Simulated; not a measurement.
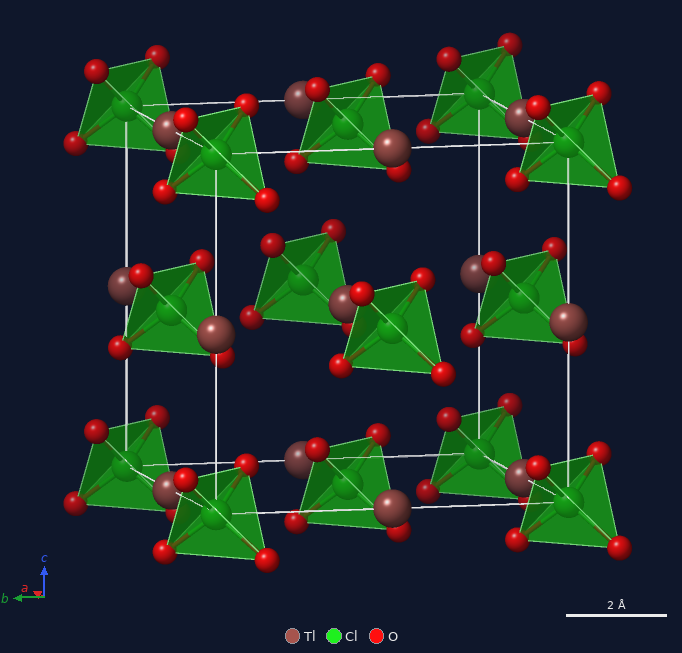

Polyhedral representation of a periodic structure, projected from a general direction. Lines trace the edges of the conventional unit cell. Some atoms of the next cells are drawn as well.

TlClO4, space group F-43m (No. 216), a = 7.30 Å, b = 7.30 Å, c = 7.30 Å, α = 90.00°, β = 90.00°, γ = 90.00°.

Electronic-structure method: DFT PBE+D3(BJ), scalar-relativistic, plane waves, PAW. Parameters: 420 eV cutoff, k-points about 0.25 Å⁻¹ apart, Gaussian smearing of 0.02 eV, no spin polarisation.

> What is the band gap, if any?

An insulator at this level, with a gap of 4.98 eV on the k-mesh (the true edges may lie between mesh points, so the gap can be somewhat smaller).

Starting structure: a structure based on an entry of the Crystallography Open Database. The cell was then strained or its atoms displaced on purpose. The atoms were relaxed in a fixed cell with the program, DFT PBE+D3(BJ), scalar-relativistic, plane waves, PAW.

At this level of theory the cell isn't at rest (compressed, at 7 GPa), so its distances can differ from those at equilibrium, the more so the softer the solid.

Run time: the PBE+D3(BJ) relaxation behind this (6 atoms in its input) needed 27 s of wall time on one thread of Arm Neoverse V1. Launch command: `dft run input.yaml --threads 1 --pin off --max-ram 2560MiB --backend cpu --events-out ev --progress --plain --runs-dir out`. The host was shared, so the time is rough. The program was a development build.
